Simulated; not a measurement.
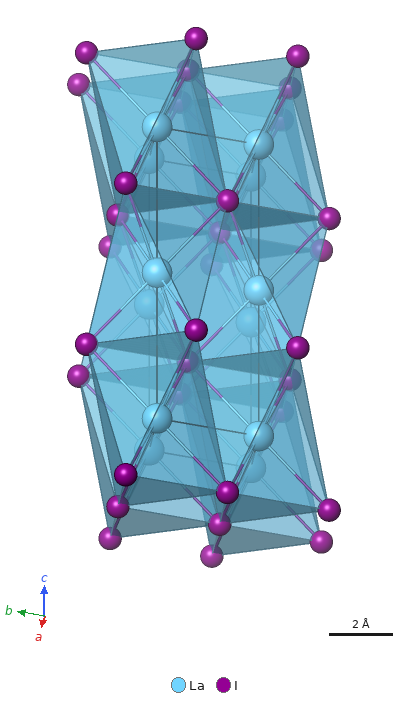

Figure 1. The structure as given in the input (polyhedral view of the cell of the calculation, seen at an oblique angle; polyhedra are completed across the faces of the cell). An atom can appear more than once, as a periodic image.

**LaI: band-structure calculation (part 1 of 2)**

- system: LaI (4 atoms in the cell)
- method: DFT, PBEsol, PAW with the program's default frozen-core files, scalar-relativistic, no spin polarisation

The structure derives from an entry of the Crystallography Open Database. It belongs to a series of runs on one base structure; here: PAW files in place of LAPW.

**The input**
```yaml
crystal:
  lattice:
    - [3.9292012919, 0.0, 0.0]
    - [-1.9646006459, 3.4027881353, 0.0]
    - [0.0, 0.0, 9.712]
  atoms:
    - { symbol: La, position: [0.0, 0.0, 0.0] }
    - { symbol: La, position: [0.0, 0.0, 0.5] }
    - { symbol: I, position: [0.3333333333, 0.6666666667, 0.25] }
    - { symbol: I, position: [0.6666666667, 0.3333333333, 0.75] }
kpoints:
  mp_grid: { grid: [8, 8, 3] }
  band_path:
    path:
      - [0.0, 0.0, 0.0]
      - [0.5, 0.0, 0.0]
      - [0.3333333333, 0.3333333333, 0.0]
      - [0.0, 0.0, 0.0]
      - [0.0, 0.0, 0.5]
      - [0.5, 0.0, 0.5]
      - [0.3333333333, 0.3333333333, 0.5]
      - [0.0, 0.0, 0.5]
      - [0.5, 0.0, 0.5]
    npoints: 14
scf:
  occupations: { method: fermi_dirac, width: 0.02 }
hamiltonian:
  xc: pbesol
  pseudopotentials: { kind: paw }
output:
  forces: true
  stress: true
  eigenvalues: true
  efg: { contact_densities: true }
  populations: true
  bader: true
  dos: { projected: true, de: 0.2, e_range: [-14, 8] }
  write_density: true
  write_potential: true
  elf: true
  volumetric_format: npy
```

Run as:
```bash
dft run input.yaml --threads 1 --pin off --max-ram 4096MiB --backend cpu --events-out ev --progress --plain --runs-dir out
```

**Log**
```
La: projections on atomic orbitals take those of the free atom [Kr 4d10] 4f0 5s2 5p6 5d1 6s2, of charge +0.00 (hamiltonian.pseudopotentials.projection_atoms); the dataset's partial waves leave at most 1.9e-5 of an orbital's norm unspanned inside its sphere
I, La: output.efg is read without spin–orbit coupling, which moves field gradients at and beside such atoms by some per cent and up to a factor of two; PAW files take it under magnetization.noncollinear and magnetization.spin_orbit
Engine: dft, x86_64-unknown-linux-gnu
Pseudopotentials: kind: paw
Pseudopotential: La, paw, valence charge 11, recommended cutoff 420 eV (normal), La.paw
Pseudopotential: I, paw, valence charge 17, recommended cutoff 420 eV (normal), I.paw
Functional definition: PBEsol
  exchange = pbesol_x
  correlation = pbesol_c
Crystal: 4 atoms, lattice volume = 129.852 Å³
Basis set: ecut = 420 eV, 2553 PW (Γ), exchange–correlation on 54×54×144 points (8 copies of the dense FFT grid, shifted against one another)
Bands: 34, of which v1, the nominal top of the filled ones, is band 28 counted from 1 (27 counted from 0)
Symmetry: 24 space group operations
Space group: P63/mmc (ITA 194), of the structure as read, at distance tolerance 5.1e-5 Å
k-points: 20 of 192
Non-local potential: La, projectors of the file, l = 0: 3, l = 1: 2, l = 2: 2, l = 3: 3
Non-local potential: I, projectors of the file, l = 0: 2, l = 1: 2, l = 2: 2, l = 3: 2
PAW form: soft (Blöchl's): semilocal exchange-correlation on the pseudo side does not see the compensation charge
PAW frozen core: La, regenerated for the run's functional, and the local potential with it (the file was generated under x = pbe(κ = 0.804, μ = 0.2195149727645171), c = pbe(β = 0.06672455060314922))
PAW frozen core: I, regenerated for the run's functional, and the local potential with it (the file was generated under x = pbe(κ = 0.804, μ = 0.2195149727645171), c = pbe(β = 0.06672455060314922))
PAW one-centre angular grid: La, 590 points (default); XC on 64 Gauss nodes
PAW one-centre angular grid: I, 590 points (default); XC on 64 Gauss nodes
Initial density: superposition of atomic densities (neutral atoms: chi_scale 0, normalization atom), corrected by the library's trained network
Initial wavefunctions: pseudopotential atomic-orbital guess
Functional: x = pbesol(κ = 0.804, μ = 0.12345679012345678), c = pbesol(β = 0.046)
SCF iter   1: F=—  HF=-27191.738642 eV  |F-HF|=—  |Δ(HF+E_count)|=         —  Δρ=3.44e-3  dr2=1.48e-2  ethr=1.77e-3  ⟨swp⟩=10.3  Hψ=3644  notcnv=0
preconditioner: auto → Kerker (q_TF=auto, 2.371 Å⁻¹)  [metal: Δε(μ)=0.020 eV  Ē_g=11.111 eV  σ=0.020 eV  W_gap=0.24  n_scr=36 (ndim 8)  ℏωp=18.4 eV  f_vac=0.000  D(μ)=3.49/eV (n_scr^D=24)]
SCF iter   2: F=—  HF=-27191.734867 eV  |F-HF|=—  |Δ(HF+E_count)|=   3.77e-3  Δρ=2.07e-3  dr2=5.78e-3  ethr=2.64e-5  ⟨swp⟩=4.3  Hψ=1507  notcnv=0  defer=15
SCF iter   3: F=—  HF=-27191.734354 eV  |F-HF|=—  |Δ(HF+E_count)|=   5.13e-4  Δρ=4.15e-4  dr2=3.21e-4  ethr=1.03e-5  ⟨swp⟩=5.0  Hψ=1266  notcnv=0  defer=15
SCF iter   4: F=—  HF=-27191.734320 eV  |F-HF|=—  |Δ(HF+E_count)|=   3.42e-5  Δρ=1.38e-4  dr2=3.83e-5  ethr=5.73e-7  ⟨swp⟩=2.5  Hψ=1352  notcnv=0  defer=15
SCF iter   5: F=—  HF=-27191.734300 eV  |F-HF|=—  |Δ(HF+E_count)|=   1.95e-5  Δρ=6.24e-5  dr2=5.52e-6  ethr=6.84e-8  ⟨swp⟩=2.0  Hψ=1207  notcnv=0  defer=15
SCF iter   6: F=—  HF=-27191.734301 eV  |F-HF|=—  |Δ(HF+E_count)|=   7.60e-7  Δρ=1.13e-5  dr2=2.30e-7  ethr=9.86e-9  ⟨swp⟩=2.0  Hψ=864  notcnv=0  defer=15
SCF iter   7: F=-27191.734301 eV  HF=-27191.734301 eV  |F-HF|=6.13e-9  |Δ(HF+E_count)|=   4.65e-8  Δρ=4.64e-6  dr2=4.07e-8  ethr=1.79e-10  ⟨swp⟩=25.1  Hψ=5814  notcnv=0
SCF 1 converged in 7 iterations: F = -27191.734301 eV  dr2 = 4.07e-8
  greatest PAW one-centre occupation: 0.999 electrons in one spin orbital (limit 2), on the I atom at site 3 (counted from 0), in its partial waves of l = 2
```

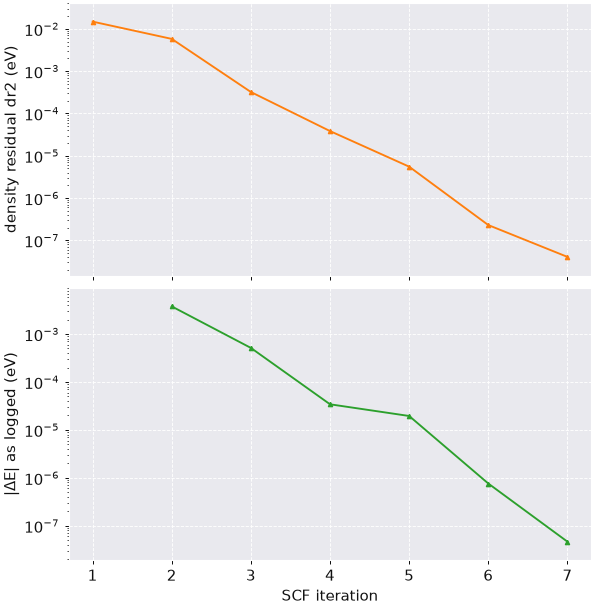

Figure 2. Convergence of the self-consistent field: density residual dr2 and size of the energy change against the SCF iteration. The residual falls at every step.

```
NSCF: frozen V_eff on 113 k-points
SCF converged after 7 iterations
Free energy (F): -27191.734301 eV
Harris-Foulkes:  -27191.734301 eV  (|F-HF|=6.13e-9)
Internal energy: -27191.729926 eV  (E = F + TS)
E sigma→0 (E₀):  -27191.732114 eV
Entropy (-TS):   -0.004375 eV (-1.094 meV/atom)
Fermi energy:    12.162018 eV
--- Per-component energies (eV) ---
  E_band       = -718.572698
  E_kinetic    = 765.949981
  E_local      = -4242.928497  (includes V_loc(G=0)·N_el)
  E_nonlocal   = 17.128813
  E_hartree    = 2130.382251
  E_xc         = -532.244898
  E_vxc        = -553.217572  (∫ρ·V_xc dr)
  E_paw        = -20132.000290  (= ΣΔE_a)
  E_vpaw       = -966.262182  (= ΣTr[D̂ρ^β])
  E_aug_tail   = 0.000023  (compensation charges beyond the density's cutoff)
  E_ewald      = -5199.180613
  E_core_change = 1.163303  (= ΣΔE_core)
  E_smearing   = -0.004375  (= −TS)
  E_closure    = -0.000000  (closes the sum)
  Σ components = -27191.734301   (vs F -27191.734301, Δ=0.00e0)
--- Forces (eV/Å), atoms counted from 1 ---
  atom   1  La     0.00000000     0.00000000     0.00000000
  atom   2  La     0.00000000     0.00000000     0.00000000
  atom   3  I      0.00000000    -0.00000000     0.00000000
  atom   4  I     -0.00000000     0.00000000     0.00000000
  max |Σ_I F_I| component: 2.63e-31 eV/Å
--- Stress (GPa, compression-positive) ---
       -1.435306       0.000000       0.000000
        0.000000      -1.435306       0.000000
        0.000000       0.000000      -2.526001
  P = ⅓ Tr σ = -1.7989 GPa (-17.989 kbar)
--- PAW observables at the nuclei: V_zz in 10²¹ V/m², potentials from the cell's mean, atoms counted from 1 ---
  atom   1  La V_zz =    +0.237586   η = 0.0000   by run symmetry: allowed
            electrostatic potential = -9876.406555 V   contact ρ = 2244013.868848 e/Å³
  atom   2  La V_zz =    +0.237586   η = 0.0000   by run symmetry: allowed
            electrostatic potential = -9876.406555 V   contact ρ = 2244013.868848 e/Å³
  atom   3  I  V_zz =   +13.260887   η = 0.0000   by run symmetry: allowed
            electrostatic potential = -8891.996033 V   contact ρ = 1601671.477663 e/Å³
  atom   4  I  V_zz =   +13.260887   η = 0.0000   by run symmetry: allowed
            electrostatic potential = -8891.996033 V   contact ρ = 1601671.477663 e/Å³
--- Band table (eV; the first three rows and the last of 20) ---
  k-point 0: bands = ["-34.8420", "-34.8420", "-34.8381", "-34.8381", "-34.8381", "-34.8381", "-34.8067", "-34.8067", "-34.8067", "-34.8067", "-21.2059", "-21.2006", "-5.7325", "-5.1468", "-4.4989", "-4.4989", "-4.4882", "-4.4882", "-3.1011", "-2.1048", "5.8357", "7.4449", "8.6413", "8.6413", "9.0678", "9.0678", "10.1353", "12.0048", "12.7962", "12.8873", "12.8873", "13.1335", "13.1668", "13.3221"]
  k-point 1: bands = ["-34.8420", "-34.8420", "-34.8381", "-34.8381", "-34.8381", "-34.8381", "-34.8067", "-34.8067", "-34.8067", "-34.8067", "-21.2046", "-21.2019", "-5.6150", "-5.3308", "-4.4962", "-4.4962", "-4.4909", "-4.4909", "-2.8220", "-2.3332", "6.1693", "6.9424", "8.7364", "8.7364", "8.9480", "8.9480", "10.6025", "11.4390", "13.0054", "13.0358", "13.0358", "13.1030", "13.2356", "13.2356"]
  k-point 2: bands = ["-34.8419", "-34.8418", "-34.8382", "-34.8382", "-34.8382", "-34.8381", "-34.8067", "-34.8067", "-34.8065", "-34.8064", "-21.1944", "-21.1893", "-5.6582", "-5.1209", "-4.6804", "-4.6121", "-4.5263", "-4.5141", "-2.9302", "-2.1375", "6.0631", "7.2876", "8.1543", "8.2860", "8.5347", "8.9171", "10.4623", "12.1539", "12.5444", "12.6417", "13.0012", "13.0399", "13.2765", "13.3236"]
  k-point 19: bands = ["-34.8409", "-34.8409", "-34.8387", "-34.8387", "-34.8385", "-34.8385", "-34.8059", "-34.8059", "-34.8052", "-34.8052", "-21.1176", "-21.1156", "-5.2513", "-5.1768", "-5.0437", "-4.9900", "-4.9712", "-4.9357", "-2.2348", "-2.1499", "6.0490", "6.2518", "6.7058", "6.8228", "7.2177", "7.2986", "11.8786", "12.0591", "12.6317", "12.9768", "13.0585", "13.1185", "13.2418", "13.2570"]
--- Löwdin populations: 4 sites ---
  site symbol       q [e]
     0     La     11.1282
     1     La     11.1282
     2      I     16.7775
     3      I     16.7775
  spilling = 0.003368 (of n_electrons = 56.000000)
--- Bader charges: 4 sites ---
  site symbol  charge [e]  shift [e]
     0     La      0.8311     0.0000
     1     La      0.8311     0.0000
     2      I     -0.8311     0.0000
     3      I     -0.8311     0.0000
  estimated error of the sums over rays = 4.6e-4 e
```

**File dos.tsv**
```
# E-E_F[eV]	g_bin_mean(E)[states/eV]	N(E)
# format = dft-dos/2
# fermi_ev = 12.162018
# fermi_mp_grid = 8 8 3
# fermi_mp_shift = 0 0 0
# tetrahedron_fermi_ev = 12.154844
# g_bin_mean(E): the states in a bin one row spacing wide, centred on E, divided by that spacing. States that the method places at a single energy (under output.dos.method: tetrahedron, those of a tetrahedron whose four corners have one energy) are counted whole in the row whose bin holds that energy (on the edge of two bins, in the lower row). The sum of g_bin_mean over a run of rows, times the row spacing, is the number of states from half a spacing under the first of them to half a spacing over the last (a plain sum, not the trapezoid rule).
-14.000000	0.000000e0	4.000000e1
-13.800000	0.000000e0	4.000000e1
-13.600000	0.000000e0	4.000000e1
-13.400000	0.000000e0	4.000000e1
-13.200000	0.000000e0	4.000000e1
-13.000000	0.000000e0	4.000000e1
-12.800000	0.000000e0	4.000000e1
-12.600000	0.000000e0	4.000000e1
-12.400000	0.000000e0	4.000000e1
-12.200000	0.000000e0	4.000000e1
-12.000000	0.000000e0	4.000000e1
-11.800000	0.000000e0	4.000000e1
-11.600000	0.000000e0	4.000000e1
-11.400000	0.000000e0	4.000000e1
-11.200000	0.000000e0	4.000000e1
-11.000000	0.000000e0	4.000000e1
-10.800000	0.000000e0	4.000000e1
-10.600000	0.000000e0	4.000000e1
-10.400000	0.000000e0	4.000000e1
-10.200000	0.000000e0	4.000000e1
-10.000000	0.000000e0	4.000000e1
-9.800000	0.000000e0	4.000000e1
-9.600000	0.000000e0	4.000000e1
-9.400000	0.000000e0	4.000000e1
-9.200000	0.000000e0	4.000000e1
-9.000000	0.000000e0	4.000000e1
-8.800000	0.000000e0	4.000000e1
-8.600000	0.000000e0	4.000000e1
-8.400000	0.000000e0	4.000000e1
-8.200000	0.000000e0	4.000000e1
-8.000000	0.000000e0	4.000000e1
-7.800000	0.000000e0	4.000000e1
-7.600000	0.000000e0	4.000000e1
-7.400000	0.000000e0	4.000000e1
-7.200000	0.000000e0	4.000000e1
-7.000000	0.000000e0	4.000000e1
-6.800000	7.179288e-3	4.000000e1
-6.600000	4.755872e-1	4.002203e1
-6.400000	1.735487e0	4.024975e1
-6.200000	2.610005e0	4.068475e1
-6.000000	3.295394e0	4.120619e1
-5.800000	6.212784e0	4.222349e1
-5.600000	4.321684e0	4.327459e1
-5.400000	6.607008e0	4.455629e1
-5.200000	3.567121e0	4.541640e1
-5.000000	5.267578e0	4.622743e1
-4.800000	4.426641e0	4.733418e1
-4.600000	2.959409e0	4.801230e1
-4.400000	3.693233e0	4.863930e1
-4.200000	4.055123e0	4.945940e1
-4.000000	3.753024e0	5.022291e1
-3.800000	3.308003e0	5.094436e1
-3.600000	2.233186e0	5.152159e1
-3.400000	1.070149e0	5.182431e1
-3.200000	4.013958e-1	5.198939e1
-3.000000	8.660119e-6	5.200000e1
-2.800000	0.000000e0	5.200000e1
-2.600000	0.000000e0	5.200000e1
-2.400000	0.000000e0	5.200000e1
-2.200000	0.000000e0	5.200000e1
-2.000000	4.723528e-3	5.200001e1
-1.800000	7.620101e-2	5.200541e1
-1.600000	2.439446e-1	5.203515e1
-1.400000	7.812799e-1	5.211919e1
-1.200000	2.500797e0	5.241343e1
-1.000000	3.949111e0	5.312024e1
-0.800000	3.264606e0	5.386199e1
-0.600000	3.539801e0	5.446784e1
-0.400000	3.384155e0	5.522930e1
-0.200000	1.789750e0	5.574687e1
0.000000	6.872256e-1	5.600107e1
0.200000	3.750436e0	5.622405e1
0.400000	6.239421e0	5.740747e1
```

Cost: the run behind this (4 atoms in its input) took 20 s of wall time on one thread of Intel Xeon 6975P-C (Granite Rapids), with a peak memory of 0.61 GiB. The host was shared, so the time is rough. The program was a development build.
